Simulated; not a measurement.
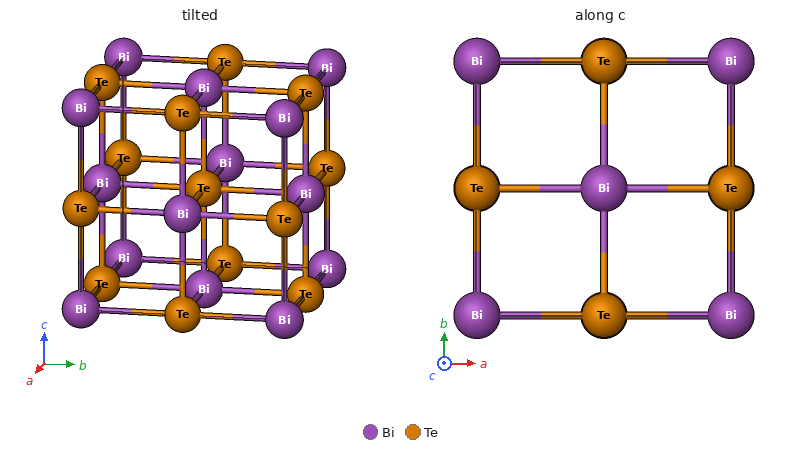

Drawn in the ball-and-stick manner and seen slightly off an axis and along the c axis. The lines enclose the conventional unit cell; boundary atoms appear with their images.

BiTe, rock salt (NaCl type), space group Fm-3m (No. 225), a = 6.502 Å, b = 6.502 Å, c = 6.502 Å, α = 90.00°, β = 90.00°, γ = 90.00°. The model was built from a structure as deposited in the Crystallography Open Database. Earlier steps of the study may have refined or changed the cell and positions. It was the input of a calculation with the program.

This one geometry was computed with an electronic-structure code (DFT, plane waves, PAW) at four levels of theory: r2SCAN, PBE with spin-orbit coupling, PBEsol and PBE.

> Which level gives the highest pressure at this volume, and what does that say about its equilibrium volume?

Highest: PBE with spin-orbit coupling (1.3 GPa), which points to the largest equilibrium volume. Lowest, with the smallest volume: PBEsol (-2.4 GPa). Levels within 0.5 GPa of each other can't be told apart.

> How does the band gap change with the level of theory?

All levels give a metal.

> Collect the results in a table.

| level | cutoff (eV) | k-mesh of the run's cell | gap (eV) | pressure (GPa) |
| --- | --- | --- | --- | --- |
| r2SCAN | 500 | 12×12×12 | metal | -0.8 |
| PBE with spin-orbit coupling | 420 | 12×12×12 | metal | 1.3 |
| PBEsol | 420 | 12×12×12 | metal | -2.4 |
| PBE | 420 | 12×12×12 | metal | 0.0 |

Gaps are taken on the k-mesh, the band path or extra points of each run.

Wall time of the runs with 2 atoms in the input: PBEsol single point, 13 s; PBE single point, 16 s; r2SCAN single point, 21 s; PBE single point with spin-orbit coupling, 26 s. They ran on one thread of Intel Xeon 6975P-C (Granite Rapids), where recorded. Launch command: `dft run input.yaml --threads 1 --pin off --max-ram 2560MiB --backend cpu --events-out ev --progress --plain --runs-dir out`. This isn't a like-for-like benchmark. Some hosts were shared with other jobs. The program was a development build.
